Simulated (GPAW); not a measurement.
# SiO2 (R32) in GPAW: single point with TB-mBJ

Aim: the single point of SiO2 with TB-mBJ.

Everything below comes from runs of GPAW 26.7.0. Logs are shortened: lines on timing, memory, paths and dates and some standing lists are left out, and cuts for length are marked. The log counts tension as positive stress, the text compression.

## (1) Starting point

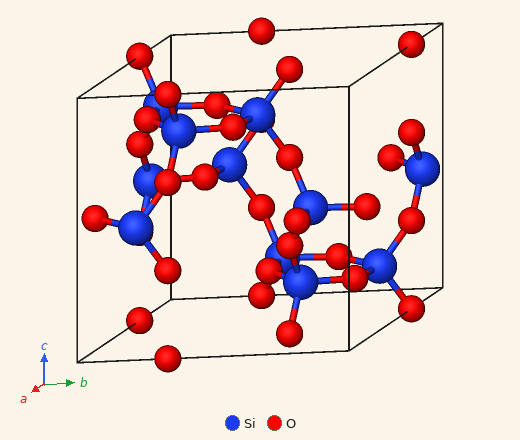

The structure, seen slightly off an axis (silicon blue, oxygen red).

The cell comes from a database or a generator and needn't be the stable form of this composition.

## (2) Single point, TB-mBJ

run.py

```python
from ase.dft.bandgap import bandgap
from ase.io import read, write
from gpaw import GPAW, PW

atoms = read('POSCAR')

calc = GPAW(mode=PW(800),
            xc='TB09',
            kpts={'size': (4, 4, 4), 'gamma': True},
            occupations={'name': 'fermi-dirac', 'width': 0.05},
            nbands=43,
            convergence={'density': 1e-05, 'energy': 1e-05},
            eigensolver='cg',
            maxiter=150,
            txt='gpaw.txt')
atoms.calc = calc
energy = atoms.get_potential_energy()
calc.write('gs.gpw')
write('result.traj', atoms)
print('Fermi level:', round(calc.get_fermi_level(), 4), 'eV')
print(f'Gap: {bandgap(calc)[0]:.4f} eV, direct: {bandgap(calc, direct=True)[0]:.4f} eV')
```

POSCAR

```
SiO2
1.0
    3.9755720963      2.2952976200      2.6165425814
   -3.9755720963      2.2952976200      2.6165425814
    0.0000000000     -4.5905952400      2.6165425814
Si O
3 6
Direct
    0.2843290800      0.5000000000      0.7156709200
    0.5000000000      0.7156709200      0.2843290800
    0.7156709200      0.2843290800      0.5000000000
    0.3335183350      0.6664816650      0.0000000000
    0.6664816650      0.0000000000      0.3335183350
    0.0000000000      0.3335183350      0.6664816650
    0.6905117700      0.5000000000      0.3094882300
    0.5000000000      0.3094882300      0.6905117700
    0.3094882300      0.6905117700      0.5000000000
```

Potentials or basis: GPAW PAW data sets for LDA (gpaw-data 1.2.1), pw.

The run is started by

```sh
OMP_NUM_THREADS=1 python run.py
```

gpaw.txt:

```text
___ ___ ___ _ _ _
 |   |   |_  | | | |
 | | | | | . | | | |
 |__ |  _|___|_____|  26.7.0
 |___|_|

Input parameters:
  convergence: {density: 1e-05,
                energy: 1e-05}
  eigensolver: cg
  kpts: {gamma: True,
         size: (4, 4, 4)}
  maxiter: 150
  mode: {ecut: 800.0,
         name: pw}
  nbands: 43
  occupations: {name: fermi-dirac,
                width: 0.05}
  xc: TB09

System changes: positions, numbers, cell, pbc, initial_charges, initial_magmoms

Initialize ...

species:
  Si:
    name:    Silicon
    Z:       14.0
    valence: 4
    core:    10
    charge:  0.0  # [|e|]
    compensation charges:
      type: gauss
      rc: 0.33  # [Å]
      lmax: 2
    cutoffs:
      filter: 1.86  # [Å]
      core: 2.06  # [Å]
    projectors
    | kind |    occ | energy [eV] | rcut [Å] |
    |------|--------|-------------|----------|
    |   3s |  2.000 |     -10.878 |    1.058 |
    |   3p |  2.000 |      -4.162 |    1.058 |
    |    s |        |      16.334 |    1.058 |
    |    p |        |      23.049 |    1.058 |
    |    d |        |       0.000 |    1.058 |

    Using partial waves for Si as LCAO basis

  O:
    name:    Oxygen
    Z:       8.0
    valence: 6
    core:    2
    charge:  0.0  # [|e|]
    compensation charges:
      type: gauss
      rc: 0.21  # [Å]
      lmax: 2
    cutoffs:
      filter: 1.17  # [Å]
      core: 0.83  # [Å]
    projectors
    | kind |    occ | energy [eV] | rcut [Å] |
    |------|--------|-------------|----------|
    |   2s |  2.000 |     -23.752 |    0.688 |
    |   2p |  4.000 |      -9.195 |    0.598 |
    |    s |        |       3.459 |    0.688 |
    |    p |        |      18.016 |    0.598 |
    |    d |        |       0.000 |    0.619 |

    Using partial waves for O as LCAO basis

Reference energy: -35743.587959  # eV

Spin-paired calculation

Convergence criteria:
 Maximum [total energy] change in last 3 cyles: 1e-05 eV / valence electron
 Maximum integral of absolute [dens]ity change: 1e-05 electrons / valence electron
 Maximum integral of absolute [eigenst]ate change: 4e-08 eV^2 / valence electron
 Maximum number of scf [iter]ations: 150
 (Square brackets indicate name in SCF output, whereas a 'c' in
 the SCF output indicates the quantity has converged.)

Symmetries present (total): 6

  ( 1  0  0)  ( 0  1  0)  ( 0  0  1)  ( 0  0 -1)  ( 0 -1  0)  (-1  0  0)
  ( 0  1  0)  ( 0  0  1)  ( 1  0  0)  ( 0 -1  0)  (-1  0  0)  ( 0  0 -1)
  ( 0  0  1)  ( 1  0  0)  ( 0  1  0)  (-1  0  0)  ( 0  0 -1)  ( 0 -1  0)

64 k-points: 4 x 4 x 4 Monkhorst-Pack grid + [1/8,1/8,1/8]
13 k-points in the irreducible part of the Brillouin zone
       k-points in crystal coordinates                weights
   0:     0.00000000    0.00000000    0.00000000          1/64
   1:     0.25000000    0.00000000   -0.25000000          6/64
   2:     0.25000000    0.00000000    0.00000000          6/64
   3:     0.25000000    0.25000000   -0.25000000          6/64
   4:     0.25000000    0.25000000    0.00000000          6/64
   5:     0.25000000    0.25000000    0.25000000          2/64
   6:     0.50000000    0.00000000    0.00000000          3/64
   7:     0.50000000    0.25000000   -0.25000000          6/64
   8:     0.50000000    0.25000000    0.00000000         12/64
   9:     0.50000000    0.25000000    0.25000000          6/64
          ...
  12:     0.50000000    0.50000000    0.50000000          1/64

Wave functions: Plane wave expansion
  Cutoff energy: 800.000 eV
  Number of coefficients (min, max): 7341, 7378
  Pulay-stress correction: 0.000000 eV/Ang^3 (de/decut=0.000000)
  Using FFTW library
  ScaLapack parameters: grid=1x1, blocksize=None
  Wavefunction extrapolation:
    Improved wavefunction reuse through dual PAW basis

Occupation numbers: Fermi-Dirac:
  width: 0.0500  # eV

Eigensolver
   CG(niter=4, rtol=3.0e-01)

Densities:
  Coarse grid: 35*35*35 grid
  Fine grid: 70*70*70 grid
  Total Charge: 0.000000

Density mixing:
  Method: separate
  Backend: msr1
  Linear mixing parameter: 0.05
  old densities: 10
  Width of damping distribution: 1.1
  Damping of long wavelength oscillations: 20

Hamiltonian:
  XC and Coulomb potentials evaluated on a 70*70*70 grid
  Using the TB09 Exchange-Correlation functional
  External potential:
    NoExternalPotential

XC parameters: TB09 with 2 nearest neighbor stencil

Number of atoms: 9
Number of atomic orbitals: 36
Number of bands in calculation: 43
Number of valence electrons: 48
Bands to converge: occupied

... initialized

Initializing position-dependent things.

Density initialized from atomic densities
Creating initial wave functions:
  36 bands from LCAO basis set
  7 bands from random numbers

           Si  O
        O       Si
         Si  O
                   O
        O

Atomic positions and initial magnetic moments

Positions:
   0 Si    -0.857415   -1.485087    3.924814    ( 0.0000,  0.0000,  0.0000)
   1 Si    -0.857415    1.485087    3.924814    ( 0.0000,  0.0000,  0.0000)
   2 Si     1.714831    0.000000    3.924814    ( 0.0000,  0.0000,  0.0000)
   3 O     -1.323720    2.295298    2.616543    ( 0.0000,  0.0000,  0.0000)
   4 O      2.649646   -0.001274    2.616543    ( 0.0000,  0.0000,  0.0000)
   5 O     -1.325926   -2.294024    2.616543    ( 0.0000,  0.0000,  0.0000)
   6 O      0.757393    1.311844    3.924814    ( 0.0000,  0.0000,  0.0000)
   7 O      0.757393   -1.311844    3.924814    ( 0.0000,  0.0000,  0.0000)
   8 O     -1.514787    0.000000    3.924814    ( 0.0000,  0.0000,  0.0000)

Unit cell:
           periodic     x           y           z      points  spacing
  1. axis:    yes    3.975572    2.295298    2.616543    35     0.1479
  2. axis:    yes   -3.975572    2.295298    2.616543    35     0.1479
  3. axis:    yes    0.000000   -4.590595    2.616543    35     0.1479

  Lengths:   5.283925   5.283925   5.283925
  Angles:   97.595668  97.595668  97.595668

Effective grid spacing dv^(1/3) = 0.1495

iter:   1  2816.235383
iter:   2  2851.911625   +1.28  -0.59
iter:   3  2845.280012   +0.57  -0.88
iter:   4  2860.557911   -0.15  -0.81
iter:   5  2874.793121   -0.02  -1.02
iter:   6  2884.587073   -0.45  -1.24
iter:   7  2888.500253   -1.21  -1.47
iter:   8  2887.866221   -1.26  -1.74
iter:   9  2888.946848   -2.28  -1.71
iter:  10  2892.571336   -1.13  -1.82
[... 44 further cycles ...]
iter:  55  2895.920164   -7.11  -4.94
iter:  56  2895.926442   -6.87  -5.48c
iter:  57  2895.920023   -7.03  -5.40c
iter:  58  2895.922511   -6.85  -5.32c
iter:  59  2895.918468   -7.80c -5.27c
iter:  60  2895.920641   -7.56c -5.12c
iter:  61  2895.918977   -8.28c -5.78c
iter:  62  2895.919464   -7.96c -5.70c
iter:  63  2895.919296   -8.86c -6.09c
iter:  64  2895.919262c  -9.05c -6.01c

Converged after 64 iterations.

Dipole moment: (0.000000, 0.000000, -0.000000) |e|*Ang

Energy contributions relative to reference atoms: (reference = -35743.587959)

Kinetic:        +12.645670
Potential:      +17.091531
External:        +0.000000
XC:            +2868.625923
Entropy (-ST):   -0.000000
Local:           -2.443862
SIC:             +0.000000
--------------------------
Free energy:   +2895.919262
Extrapolated:  +2895.919262

Showing only first 2 kpts
 Kpt  Band  Eigenvalues  Occupancy
  0    22      0.47843    2.00000
  0    23      0.74109    2.00000
  0    24     10.00233    0.00000
  0    25     13.00807    0.00000

  1    22      0.41524    2.00000
  1    23      0.65141    2.00000
  1    24     10.76139    0.00000
  1    25     12.99351    0.00000

Fermi level: 2.18458

Gap: 9.252 eV
Transition (v -> c):
  (s=0, k=5, n=23, [0.25, 0.25, 0.25]) -> (s=0, k=0, n=24, [0.00, 0.00, 0.00])
Direct/indirect transitions are different
Direct gap: 9.261 eV
Transition at: (s=0, k=0, n=23, [0.00, 0.00, 0.00])
Writing to gs.gpw (mode='')
```

stdout:

```text
Fermi level: 2.1846 eV
Gap: 9.2524 eV, direct: 9.2612 eV
```

It took 8.8 min on 1 thread of Arm Neoverse V2, shared host; peak memory 0.38 GiB.

Results:

```
Band gap on the k mesh : 9.25 eV, indirect (least direct gap 9.26 eV)
```

Caveat: a model potential gives levels but no total energy. A k mesh can miss the band edges.
